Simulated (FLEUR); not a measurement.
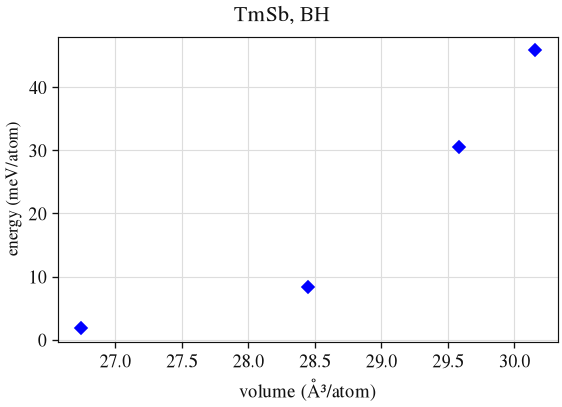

The picture above shows the energy against volume for TmSb, space group Fm-3m (No. 225).

Cell as given: a = 4.317 Å, b = 4.317 Å, c = 4.317 Å, α = 60.00°, β = 60.00°, γ = 60.00°; 2 atoms.

Method: all-electron LAPW DFT, collinear spins; energies at scaled volumes of the given cell, shape and fractions fixed, counted from the fit's minimum, third-order Birch-Murnaghan fit (FLEUR MaX-R8.1 (patched build s14)). Level: BH, collinear spin.

```tsv
setting	value
k mesh	8×8×8
occupations	Fermi–Dirac
smearing width	0.05 eV
potentials	all electron
program settings	basis FLAPW, kmax 3.8 1/bohr
```

The point at volume 27.31 Å³/atom is left out of the plot. What does the calculation give there?

```json
{"volume (Å³/atom)": "27.31", "energy (meV/atom)": "0.07"}
```

Caveats: may lie on a higher state.
